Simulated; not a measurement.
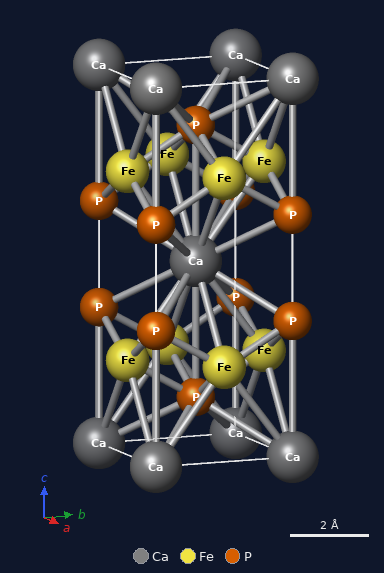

An orthographic ball-and-stick view of the structure, slightly off an axis. Thin lines show the conventional unit cell, with boundary atoms drawn in all their periodic places. Cell: a = 3.83 Å, b = 3.83 Å, c = 9.93 Å, α = 90.00°, β = 90.00°, γ = 90.00°.

The structure was taken from a structure as deposited in the Crystallography Open Database. Earlier steps of the study may have refined or changed the cell and positions. A calculation with the program used it as input.

What structure is drawn here?

Answer. The formula is CaFe$_{2}$P$_{2}$. It is body-centred tetragonal, space group I4/mmm (No. 139). The structure is of the kind named ThCr₂Si₂ type. One cell contains 2 Ca, 4 Fe, 4 P, 10 atoms in all. The Ca atoms are each bonded to ten P and eight Fe (about 3.0 to 3.6 Å to P, 3.1 Å to Fe). P is coordinated by five Ca and four Fe (about 3.0 to 3.6 Å to Ca, 2.2 Å to Fe). Some metal-metal contacts may not be counted. With all bonds counted the structure is a three-dimensional framework. Leaving out the bonds to Ca, what remains is FeP layers parallel to (001).

Level of theory: DFT PBE, scalar-relativistic, plane waves, PAW. Settings were a 420 eV plane-wave basis, k-points about 0.17 Å⁻¹ apart, Gaussian smearing of 0.1 eV, no spin polarisation (a spin-restricted run, not always the ground state).

What is the band gap, if any?

Answer. No gap: in this calculation bands cross the Fermi level.

How are the electrons shared out in a Bader analysis?

Answer. Ca +1.35 e; Fe +0.13 e; P -0.80 e.

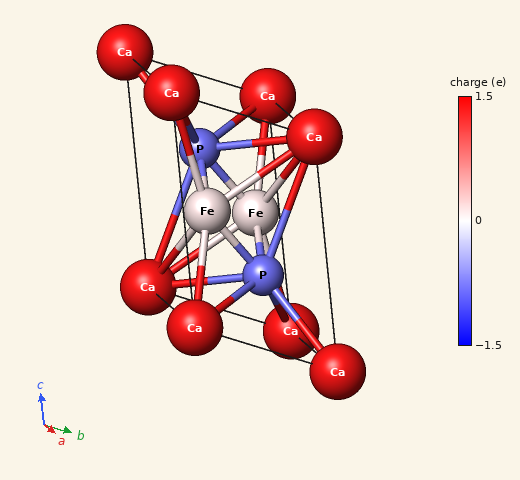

The atoms coloured by those charges. The run's cell of 5 atoms is drawn in a reduced setting, so axes and origin can differ from the first picture.

Has the structure come to rest?

Answer. Yes. All forces vanish to within 0.01 eV/Å. The pressure is 0.0 GPa, close to zero.

Time and hardware: a run of the PBE single point behind this (5 atoms in its input) needed 94 s on 2 threads of Arm Neoverse V1, with a peak memory of 1.3 GiB. Command: `dft run input.yaml --threads 2 --pin off --max-ram 5120MiB --backend cpu --events-out ev --progress --plain --runs-dir out`. The host was shared, so the time is rough. The program was a development build.
